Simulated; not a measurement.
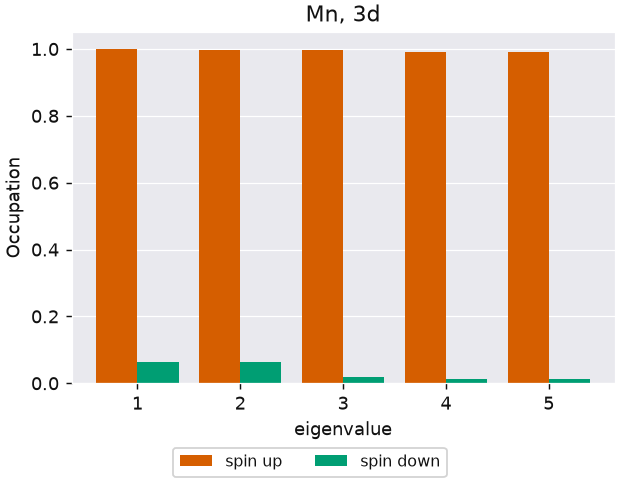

Eigenvalues of the local occupation matrix of the d shell (Löwdin-orthogonalised atomic projectors). System: MnSb₂O₆, space group P-31m, 9 atoms in the cell, MnSb2O6 type. Method: DFT PBE+U+J, scalar-relativistic, plane waves, PAW, U = 6 eV, J = 0.5 eV on Mn d, spin-polarised, 4×4×4 k mesh, 420 eV cutoff.

Counting eigenvalues over 0.6 as filled, Mn has 5 filled d states (d⁵), 5 up and 0 down, high spin; the eigenvalues sum to 5.1. The small eigenvalues come from mixing with neighbours' orbitals.

Start of the run: from atoms, symmetry kept, no search. Such runs often end in metastable states, so this need not be the lowest one. The cell is at 8 GPa in this functional.

Run time: the run behind this (9 atoms in its input) took 3.7 s on 4 threads of Intel Xeon Platinum 8488C (Sapphire Rapids), with a peak memory of 0.66 GiB. The host was shared with other jobs. The program was a development build.
